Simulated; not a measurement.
Read the following structure.

```
Al N
1.0
     3.13021    0.00000    0.00000
    -1.56510    2.71084    0.00000
     0.00000    0.00000    5.01804
Al N
2 2
Direct
  0.66667 0.33333 0.49923
  0.33333 0.66667 0.99923
  0.66667 0.33333 0.88077
  0.33333 0.66667 0.38077
```

**What would you see if this were drawn?**

The material is AlN. Space group P6_3mc (No. 186), lattice primitive hexagonal. This arrangement goes by the name wurtzite. Content of the cell: 2 Al, 2 N (Z = 2). Around each Al lie four N in a tetrahedral arrangement at 1.90 to 1.91 Å. N sits among four Al in a tetrahedral arrangement at 1.90 to 1.91 Å. The bonds build a three-dimensional framework.

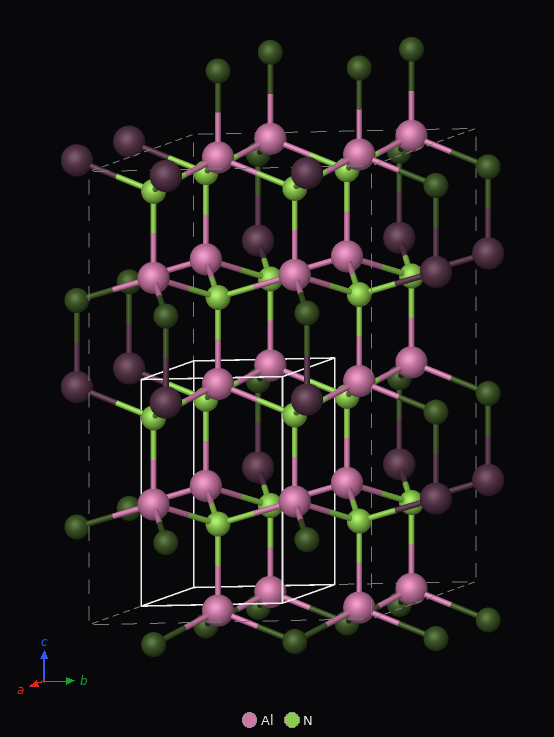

A ball-and-stick rendering, viewed slightly off an axis. Shown are 2×2×2 repeats of the conventional unit cell, one of them outlined in solid lines. Periodic images bonded to atoms of the box are shown as well, in fainter colours. Colours: aluminium pink, nitrogen green.

It goes back to a structure listed in the Materials Project. Earlier steps of the study may have refined or changed the cell and positions. The program was used for an electronic-structure calculation on it.

Cost: a run of the PBE single point behind this (12 atoms in its input) took 1.2 s on 4 threads of Arm Neoverse V1, with a peak memory of 0.36 GiB. Launch command: `dft run input.yaml --threads 4 --pin off --max-ram 8192MiB --backend cpu --events-out ev --progress --plain --runs-dir out`. The host was shared with other jobs. The program was a development build.
